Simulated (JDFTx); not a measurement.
**Energy of CuCl along an even scaling of the cell**

System: CuCl (4 atoms in the cell).
Method: Kohn-Sham DFT of a periodic cell, PBEsol, PseudoDojo-SR-PBEsol-0.4.1-standard, no spin polarisation (JDFTx 1.7.0 (patched build)).

The 7 runs differ only in the geometry, by an even scaling of the cell at fixed fractional positions. The structure derives from an entry of the Crystallography Open Database.

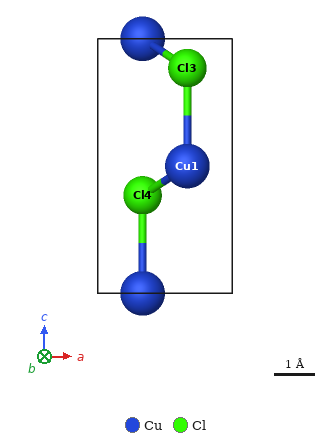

Figure 1. The structure of run 4 (ball-and-stick view of the cell of the calculation, along the b axis; atoms are numbered from 1 in the order of the input). An atom can appear more than once, as a periodic image.

**Input of run 4**
```
lattice \
    7.3888291473    -3.6944145736     0.0000000000 \
    0.0000000000     6.3989137458     0.0000000000 \
    0.0000000000     0.0000000000    12.1320417201
coords-type Lattice
ion Cu     0.6666666667     0.3333333333     0.5000000000 1
ion Cu     0.3333333333     0.6666666667     0.0000000000 1
ion Cl     0.6666666667     0.3333333333     0.8850000000 1
ion Cl     0.3333333333     0.6666666667     0.3850000000 1

ion-species pseudo/Cu.upf
ion-species pseudo/Cl.upf
elec-cutoff 46 368
elec-ex-corr gga-PBEsol
kpoint-folding 8 8 4
elec-smearing Fermi 0.0018374661
elec-n-bands 34
electronic-SCF nIterations 100 energyDiffThreshold 1e-09
electronic-minimize nIterations 30 energyDiffThreshold 1e-7
forces-output-coords Cartesian

dump-name run.$VAR
dump End Ecomponents EigStats BandEigs Kpoints Forces Stress
```

Command:
```bash
jdftx -c 1 -i CuCl.in -o CuCl.out
```

Run 2 differs from it as follows:
```diff
-    7.3888291473    -3.6944145736     0.0000000000 \
-    0.0000000000     6.3989137458     0.0000000000 \
-    0.0000000000     0.0000000000    12.1320417201
+    7.2889678634    -3.6444839316     0.0000000000 \
+    0.0000000000     6.3124313369     0.0000000000 \
+    0.0000000000     0.0000000000    11.9680751106
```

**Results, with one run withheld**

```csv
run,volume per atom (Å³),"free energy per atom, from the lowest run given (meV)",pressure (GPa),gap on the mesh (eV)
1,19.975,0.00,−3.77,0.43
2,20.400,?,?,?
3,20.825,24.26,−5.30,0.36
4,21.250,39.18,−5.93,0.33
5,21.675,55.62,−6.46,0.31
6,22.100,73.37,−6.92,0.28
7,22.525,92.23,−7.31,0.26
```

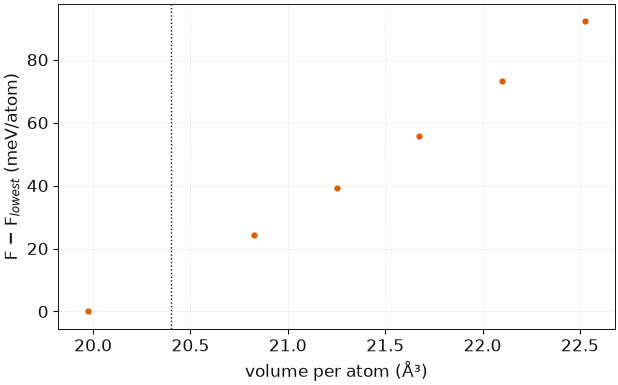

Figure 2. Free energy per atom of the runs given; the dotted line marks run 2.

What should run 2 give?

A cubic polynomial in V^(−2/3) (the Birch–Murnaghan form), fitted to the 6 runs given, misses them by under 0.01 meV per atom. With x = V^(−2/3) − 0.12988 Å⁻², it reads F = 43.458 − 9358.1 x + 3.3575e+05 x² + 1.6995e+06 x³ (meV per atom). At run 2 it gives 11.11 meV per atom, and the run itself gives 11.10. The slope of the fit gives a pressure −dF/dV of −4.59 GPa there, and the run prints −4.60 GPa. The fit has no minimum inside this range. The gap on the mesh goes, without turning, from 0.43 eV in run 1 to 0.26 eV in run 7; run 2 has 0.39 eV. These are gaps of this functional on this mesh, which can miss the band edges; they aren't the measured gap.

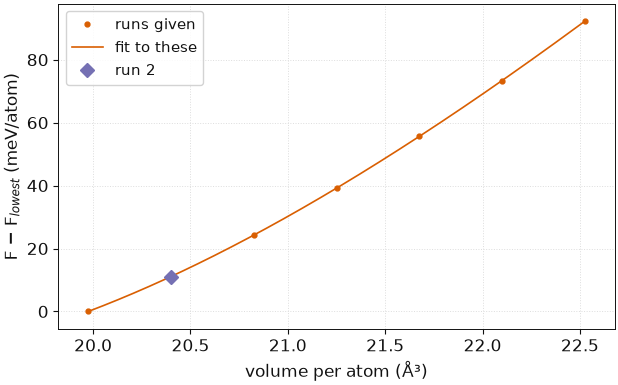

Figure 3. The fit and the withheld run.

**Some lines of the output (run 2)**
```
[...]
unit cell volume = 550.664
     Etot =     -400.9896660780644311
        F =     -400.9896729376973781
	HOMO-LUMO gap: +0.014404
	Optical gap  : +0.014404 at state 0 ( [ +0.000000 +0.000000 +0.000000 ] spin 0 )
```

Timing: 7 timed runs behind this (PBEsol equation of state; inputs of 4 atoms) took 2.6 to 3.1 min of wall time each (median 2.8 min), on one thread of AMD EPYC 9R45 (Zen 5). The hosts were shared with other jobs, which can slow a run.
